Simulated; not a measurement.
Single-point calculation, with input and output: TiS₂

- system: TiS₂ (3 atoms in the cell)
- method: DFT, LDA, plane waves, PAW, no spin polarisation

The structure derives from an entry of the Crystallography Open Database. The geometry comes from this level: r2scan-rvv10. It belongs to a series of runs on one base structure; here: drawn settings.

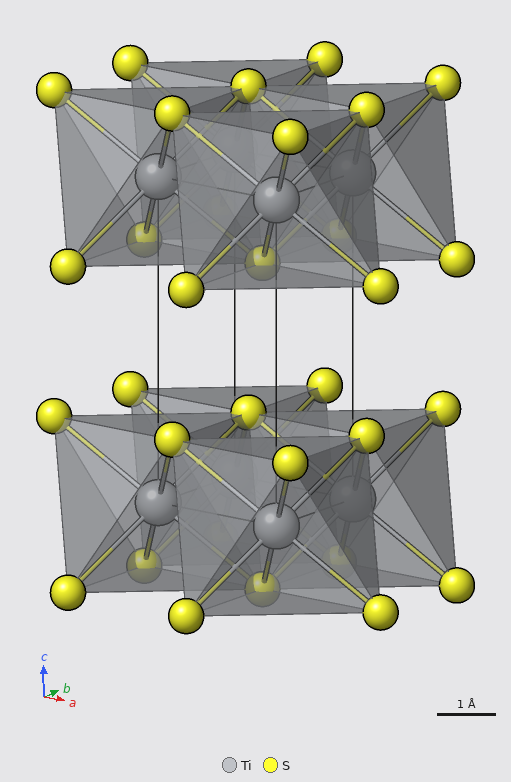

Figure 1. The input geometry (polyhedral view of the reduced cell, seen slightly off an axis; polyhedra are completed across the faces of the cell).

Key numbers:

| quantity | value |
| --- | --- |
| outcome | converged |
| space group (tolerance 0.01 Å) | P-3m1 (164) |
| electrons treated | 24 |
| free energy | −4193.3886 eV |
| Fermi energy | 7.465 eV |
| band gap | none (metallic) |
| hardware | 4 threads of Arm Neoverse N1, 60 GiB of memory available, shared host |
| wall time | 2.1 s (CPU time 6.4 s) |
| peak memory | 0.41 GiB |

Notes:

Settings chosen away from the usual ones: drawn settings. The program warns: the optical spectrum is taken on partly filled bands.

Input:
```yaml
crystal:
  lattice:
    - [2.9480793109, -1.7054152818, 0.1848650273]
    - [2.9480793109, 1.7054152818, 0.1848650273]
    - [-0.359017277, 0.0, 5.7303380735]
  atoms:
    - { symbol: Ti, position: [0.0, 0.0, 0.0] }
    - { symbol: S, position: [0.666652716, 0.666652716, 0.2447789819] }
    - { symbol: S, position: [0.333347284, 0.333347284, 0.7552210181] }
kpoints:
  mp_grid: { grid: [6, 6, 4] }
hamiltonian:
  xc: lda
scf:
  occupations: { method: fermi_dirac, width: 0.02 }
output:
  optics:
    e_range: [2, 6]
    de: 0.1
    sigma: 0.25
    scissors: 0
    scheme: gaussian
    drude_damping: 0.2
    bands: scf
    kdotp_interpolation: "off"
  write_density: true
  write_potential: true
  elf: true
  volumetric_format: npy
```

Launch command:
```bash
dft run input.yaml --threads 4 --pin off --max-ram 3686MiB --backend cpu --events-out ev --progress --plain --runs-dir out
```

The program's output:
```
Engine: dft, aarch64-unknown-linux-gnu
Pseudopotentials: kind: paw
Pseudopotential: Ti, paw, valence charge 12, recommended cutoff 420 eV (normal), Ti.paw
Pseudopotential: S, paw, valence charge 6, recommended cutoff 420 eV (normal), S.paw
Functional definition: SPW92
  exchange = slater_x
  correlation = pw_c
Crystal: 3 atoms, lattice volume = 57.847 Å³
Basis set: ecut = 420 eV, 1123 PW (Γ)
Bands: 16, of which v1, the nominal top of the filled ones, is band 12 counted from 1 (11 counted from 0)
Symmetry: 4 space group operations
Space group: C2/m (ITA 12), of the structure as read, at distance tolerance 3.9e-5 Å
k-points: 47 of 144
Non-local potential: Ti, projectors of the file, l = 0: 3, l = 1: 2, l = 2: 3, l = 3: 1
Non-local potential: S, projectors of the file, l = 0: 2, l = 1: 2, l = 2: 2
PAW form: soft (Blöchl's): semilocal exchange-correlation on the pseudo side does not see the compensation charge
PAW frozen core: Ti, regenerated for the run's functional, and the local potential with it (the file was generated under x = pbe(κ = 0.804, μ = 0.2195149727645171), c = pbe(β = 0.06672455060314922))
PAW frozen core: S, regenerated for the run's functional, and the local potential with it (the file was generated under x = pbe(κ = 0.804, μ = 0.2195149727645171), c = pbe(β = 0.06672455060314922))
PAW one-centre angular grid: Ti, 590 points (default); XC on 64 Gauss nodes
PAW one-centre angular grid: S, 110 points (default); XC on 64 Gauss nodes
Initial density: superposition of atomic densities (neutral atoms: chi_scale 0, normalization atom), corrected by the library's trained network
Initial wavefunctions: pseudopotential atomic-orbital guess
Functional: x = slater, c = lda
SCF iter   1: F=—  HF=-4193.393796 eV  |F-HF|=—  |Δ(HF+E_count)|=         —  Δρ=6.67e-3  dr2=3.59e-2  ethr=1.77e-3  ⟨swp⟩=5.5  Hψ=4046  notcnv=0
preconditioner: auto → LDOS  [insulator: Δε(μ)=0.073 eV  Ē_g=6.903 eV  σ=0.020 eV  W_gap=0.57  n_scr=10 (ndim 8)  ℏωp=19.5 eV  f_vac=0.012  D(μ)=1.67/eV (n_scr^D=10)  ε∞_Penn≈9.0  β→1.0]
SCF iter   2: F=—  HF=-4193.389868 eV  |F-HF|=—  |Δ(HF+E_count)|=   3.93e-3  Δρ=1.95e-3  dr2=5.60e-3  ethr=1.49e-4  ⟨swp⟩=2.8  Hψ=1500  notcnv=0
preconditioner: auto → none  [insulator: Δε(μ)=0.077 eV  Ē_g=6.942 eV  σ=0.020 eV  W_gap=0.63  n_scr=10 (ndim 8)  ℏωp=19.5 eV  f_vac=0.009  D(μ)=0.88/eV (n_scr^D=2)  ε∞_Penn≈8.9  β→0.5]
SCF iter   3: F=—  HF=-4193.388988 eV  |F-HF|=—  |Δ(HF+E_count)|=   8.80e-4  Δρ=1.08e-3  dr2=2.23e-3  ethr=2.33e-5  ⟨swp⟩=2.0  Hψ=1222  notcnv=0
SCF iter   4: F=—  HF=-4193.388644 eV  |F-HF|=—  |Δ(HF+E_count)|=   3.44e-4  Δρ=3.87e-4  dr2=2.50e-4  ethr=9.29e-6  ⟨swp⟩=2.2  Hψ=1010  notcnv=0
SCF iter   5: F=—  HF=-4193.388605 eV  |F-HF|=—  |Δ(HF+E_count)|=   3.91e-5  Δρ=8.65e-5  dr2=1.06e-5  ethr=1.04e-6  ⟨swp⟩=2.3  Hψ=1021  notcnv=0
SCF iter   6: F=—  HF=-4193.388602 eV  |F-HF|=—  |Δ(HF+E_count)|=   2.86e-6  Δρ=9.92e-6  dr2=1.50e-7  ethr=4.43e-8  ⟨swp⟩=2.6  Hψ=1035  notcnv=0
SCF iter   7: F=—  HF=-4193.388602 eV  |F-HF|=—  |Δ(HF+E_count)|=   2.21e-7  Δρ=8.90e-7  dr2=4.88e-10  ethr=6.24e-10  ⟨swp⟩=2.0  Hψ=1030  notcnv=0
SCF iter   8: F=-4193.388602 eV  HF=-4193.388602 eV  |F-HF|=1.82e-12  |Δ(HF+E_count)|=  8.46e-11  Δρ=1.48e-7  dr2=7.34e-12  ethr=1.00e-12  ⟨swp⟩=2.0  Hψ=2334  notcnv=0
SCF 1 converged in 8 iterations: F = -4193.388602 eV  dr2 = 7.34e-12
  greatest PAW one-centre occupation: 0.999 electrons in one spin orbital (limit 2), on the Ti atom at site 0 (counted from 0), in its partial waves of l = 0
```

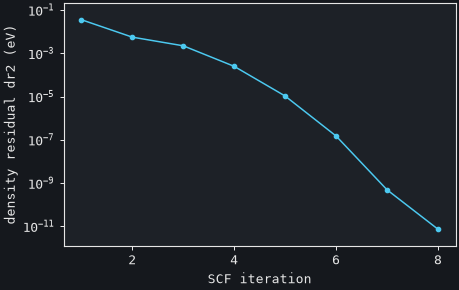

Figure 2. Convergence of the self-consistent field: density residual dr2 against the SCF iteration. The residual falls at every step.

```
SCF converged after 8 iterations
Free energy (F): -4193.388602 eV
Harris-Foulkes:  -4193.388602 eV  (|F-HF|=1.82e-12)
Internal energy: -4193.387283 eV  (E = F + TS)
E sigma→0 (E₀):  -4193.387943 eV
Entropy (-TS):   -0.001319 eV (-0.440 meV/atom)
Fermi energy:    7.464925 eV
--- Per-component energies (eV) ---
  E_band       = -220.377944
  E_kinetic    = 485.352100
  E_local      = -1615.486180  (includes V_loc(G=0)·N_el)
  E_nonlocal   = 68.629346
  E_hartree    = 659.624986
  E_xc         = -289.642454
  E_vxc        = -297.691694  (∫ρ·V_xc dr)
  E_paw        = -2135.188150  (= ΣΔE_a)
  E_vpaw       = -180.431538  (= ΣTr[D̂ρ^β])
  E_aug_tail   = 0.000117  (compensation charges beyond the density's cutoff)
  E_ewald      = -1367.309393
  E_core_change = 0.632345  (= ΣΔE_core)
  E_smearing   = -0.001319  (= −TS)
  E_closure    = 0.000000  (closes the sum)
  Σ components = -4193.388602   (vs F -4193.388602, Δ=0.00e0)
--- Band table (eV; the first three rows and the last of 47) ---
  k-point 0: bands = ["-49.5806", "-26.1303", "-26.0783", "-26.0783", "-6.2694", "-4.5718", "2.1111", "4.6071", "4.6072", "7.3798", "7.5289", "7.5290", "7.8538", "7.8538", "8.3096", "10.9933"]
  k-point 1: bands = ["-49.5806", "-26.1303", "-26.0783", "-26.0783", "-6.1359", "-4.8101", "2.6560", "4.6253", "4.6253", "6.2405", "7.4520", "7.4520", "7.8462", "7.8462", "8.7429", "11.1269"]
  k-point 2: bands = ["-49.5806", "-26.1304", "-26.0783", "-26.0783", "-5.9423", "-5.1013", "3.5436", "4.6438", "4.6439", "5.0404", "7.3788", "7.3789", "7.8372", "7.8372", "8.9121", "11.2619"]
  k-point 46: bands = ["-49.5677", "-26.2146", "-26.1093", "-26.1031", "-4.6741", "-4.3236", "2.0669", "2.9893", "4.6147", "4.6386", "6.1643", "6.1790", "7.3432", "8.8936", "9.2601", "10.8893"]
```

File rho_z.tsv:
```
# z_ang	rho[e/angstrom^3]
# format = dft-planar-average/11
# lattice	2.948079311	-1.705415282	0.184865027
# lattice	2.948079311	1.705415282	0.184865027
# lattice	-0.359017277	0.000000000	5.730338073
# sites	3
# site	22	0.000000000	0.000000000	0.000000000
# site	16	3.842810276	0.000000000	1.649147865
# site	16	1.694331069	0.000000000	4.450920263
0.000000	1.135132e0
0.143539	1.083727e0
0.287079	9.347748e-1
0.430618	7.276655e-1
0.574157	5.437515e-1
0.717697	4.458187e-1
0.861236	4.254035e-1
1.004775	4.299072e-1
1.148315	4.252821e-1
1.291854	4.094091e-1
1.435393	3.921484e-1
1.578933	3.777029e-1
1.722472	3.571787e-1
1.866011	3.191235e-1
2.009551	2.627086e-1
2.153090	1.993463e-1
2.296629	1.425546e-1
2.440169	9.985265e-2
2.583708	7.181693e-2
2.727247	5.630762e-2
2.870787	5.134995e-2
3.014326	5.630762e-2
3.157866	7.181693e-2
3.301405	9.985265e-2
3.444944	1.425546e-1
3.588484	1.993463e-1
3.732023	2.627086e-1
3.875562	3.191235e-1
4.019102	3.571787e-1
4.162641	3.777029e-1
4.306180	3.921484e-1
4.449720	4.094091e-1
4.593259	4.252821e-1
4.736798	4.299072e-1
4.880338	4.254035e-1
5.023877	4.458187e-1
5.167416	5.437515e-1
5.310956	7.276655e-1
5.454495	9.347748e-1
5.598034	1.083727e0
```

File v_z.tsv:
```
# z_ang	v_es[eV]	v_tot[eV]
# format = dft-planar-average/11
# xc	lda
# density_cutoff_ev	1680
# datasets	Ti=:simpson_from_first_knot:soft:shift=-1856575	S=:simpson_from_first_knot:soft:shift=-1176600
# lattice	2.948079311	-1.705415282	0.184865027
# lattice	2.948079311	1.705415282	0.184865027
# lattice	-0.359017277	0.000000000	5.730338073
# sites	3
# site	22	0.000000000	0.000000000	0.000000000
# site	16	3.842810276	0.000000000	1.649147865
# site	16	1.694331069	0.000000000	4.450920263
0.000000	-1.710192e0	-1.374743e1
0.143539	-1.469871e0	-1.350274e1
0.287079	-8.167010e-1	-1.281612e1
0.430618	9.651478e-2	-1.181456e1
0.574157	9.637056e-1	-1.081966e1
0.717697	1.355278e0	-1.031604e1
0.861236	1.240547e0	-1.040013e1
1.004775	9.204122e-1	-1.082373e1
1.148315	7.384592e-1	-1.119720e1
1.291854	8.678460e-1	-1.118258e1
1.435393	1.234242e0	-1.069721e1
1.578933	1.851764e0	-9.676184e0
1.722472	2.884405e0	-8.022980e0
1.866011	4.565033e0	-5.628081e0
2.009551	6.820847e0	-2.639401e0
2.153090	9.065293e0	3.558198e-1
2.296629	1.069660e1	2.732338e0
2.440169	1.167543e1	4.384833e0
2.583708	1.226041e1	5.507454e0
2.727247	1.257070e1	6.165169e0
2.870787	1.266801e1	6.383106e0
3.014326	1.257070e1	6.165169e0
3.157866	1.226041e1	5.507454e0
3.301405	1.167543e1	4.384833e0
3.444944	1.069660e1	2.732338e0
3.588484	9.065293e0	3.558198e-1
3.732023	6.820847e0	-2.639401e0
3.875562	4.565033e0	-5.628081e0
4.019102	2.884405e0	-8.022980e0
4.162641	1.851764e0	-9.676184e0
4.306180	1.234242e0	-1.069721e1
4.449720	8.678460e-1	-1.118258e1
4.593259	7.384592e-1	-1.119720e1
4.736798	9.204122e-1	-1.082373e1
4.880338	1.240547e0	-1.040013e1
5.023877	1.355278e0	-1.031604e1
5.167416	9.637056e-1	-1.081966e1
5.310956	9.651478e-2	-1.181456e1
5.454495	-8.167010e-1	-1.281612e1
5.598034	-1.469871e0	-1.350274e1
```

File optics_head.txt:
```
# E[eV]	eps2_interband_xx	eps2_interband_yy	eps2_interband_zz	eps2_interband_xy	eps2_interband_xz	eps2_interband_yz	eps1_interband_xx	eps1_interband_yy	eps1_interband_zz	eps1_interband_xy	eps1_interband_xz	eps1_interband_yz	eps2_xx	eps2_yy	eps2_zz	eps2_xy	eps2_xz	eps2_yz	eps1_xx	eps1_yy	eps1_zz	eps1
# format = dft-optics/6
# intraband_term = drude
# n_periodic_directions = 3
# eps1_interband_at_0(xx yy zz xy xz yz) = 97.150171 97.462712 13.856148 0.000000 5.236709 -0.000000
# k_sum = mesh_points (output.optics.kdotp_interpolation: off)
# f_sum_interband_n_eff(xx yy zz) = 8.064474 8.055080 6.362666
# f_sum_interband_n_eff_momentum_only(xx yy zz) = 7.278779 7.269067 5.475137
# fermi_ev = 7.464925
# fermi_mp_grid = 6 6 4
# fermi_mp_shift = 0 0 0
# occupation_method = fermi_dirac
# smearing_width_ev = 2e-2
# intraband_participation_number = 4.090722 of 144 mesh points
# drude_damping_ev = 2e-1
# drude_plasma_energy_squared_ev2(xx yy zz xy xz yz) = 0.458653 0.458183 0.672989 -0.000000 -0.013356 0.000000
# drude_plasma_energy_ev(xx yy zz) = 0.677239 0.676892 0.820359
# intraband_mesh_error_estimate(xx yy zz lowest highest) = -0.710536 -0.775130 -0.084152 -0.775130 -0.059531
# f_sum_intraband_n_eff(xx yy zz) = 0.019242 0.019222 0.028234
# unresolved_interband_energy_squared_ev2(xx yy zz xy xz yz) = 0.364654 0.366189 0.001413 -0.000000 0.022703 0.000000
# f_sum_unresolved_interband_n_eff(xx yy zz) = 0.015299 0.015363 0.000059
# f_sum_n_eff(xx yy zz) = 8.099014 8.089665 6.390959 of n_electrons = 24.000000
# loss_f_sum_n_eff(xx yy zz) = 8.098941 8.089592 6.390900
# perfect_screening_sum(xx yy zz) = 1.000000 1.000000 1.000000
# perfect_screening_sum_on_rows(xx yy zz) = 0.414670 0.404103 0.535349
# perfect_screening_limit(xx yy zz) = 1.000000 1.000000 1.000000
# the maxima of the summed bands' own loss function (the loss_summed_bands columns) are measured between the rows too: peak_sampling_summed_bands says what part of their heights the rows count for, and missed_extrema_summed_bands lists those of which they count for under four fifths, the half width
# peak_sampling_summed_bands_xx(least_part_sampled least_sampled_at_ev n_extrema n_missed) = 9.943594e-1 4.3329200064310305 5 0
# peak_sampling_summed_bands_yy(least_part_sampled least_sampled_at_ev n_extrema n_missed) = 9.949413e-1 4.3312474650539485 5 0
# peak_sampling_summed_bands_zz(least_part_sampled least_sampled_at_ev n_extrema n_missed) = 9.763814e-1 4.361646564802821 4 0
# n_bands = 16
# the loss_summed_bands columns' heights are not shown to be converged in n_bands (the SCF's count)
# valid_up_to_ev = 2.245809
# loss_band_truncation_warned_of = loss_summed_bands_xx loss_summed_bands_yy loss_summed_bands_zz
# evaluated_top_ev = 62.100000
# all_electron_strengths = true
```
